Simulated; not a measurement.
Consider LiAg.

```
Li Ag
1.0
     3.16800    0.00000    0.00000
     0.00000    3.16800    0.00000
     0.00000    0.00000    3.16800
Li Ag
1 1
Direct
  0.00000 0.00000 0.00000
  0.50000 0.50000 0.50000
```

Space group Pm-3m; computed pressure about −2 GPa in this cell.

Level of theory: DFT, PBEsol, PAW with the program's default frozen-core files, scalar-relativistic.

Question: What will maps of the valence pseudo-density and electron localisation function show?

Answer: Li–Ag (2.74 Å): ρ is about 0.17 e/Å³ halfway; the ELF is about 0.25 at the midpoint: no shared electron pair shows on this line.

Question: Does the calculation give a band gap?

Answer: It has no gap at the Fermi level at this level of theory.

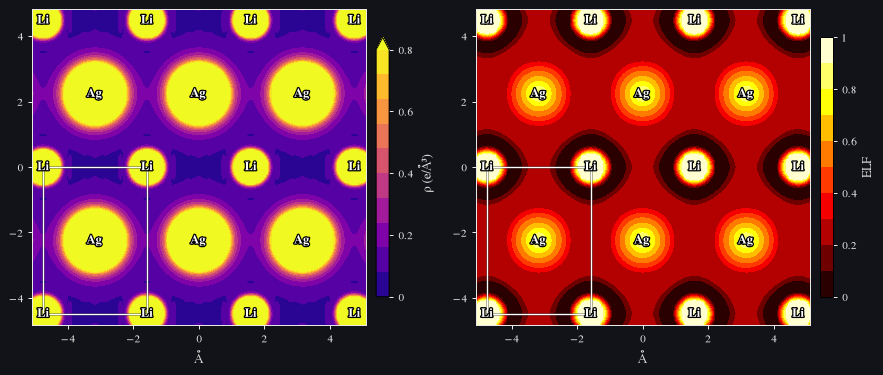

Computed valence pseudo-density and electron localisation function on the (101) plane of the conventional cell, in this order. 

Core electrons are frozen (PAW), and the valence fields are smoothed inside the atomic spheres.

The run behind this (2 atoms in its input) took 2.4 s on one thread (processor not recorded). Command: `dft run input.yaml --threads 1 --pin off --max-ram 2048MiB --backend cpu --events-out ev --progress --plain --runs-dir out`. The program was a development build.
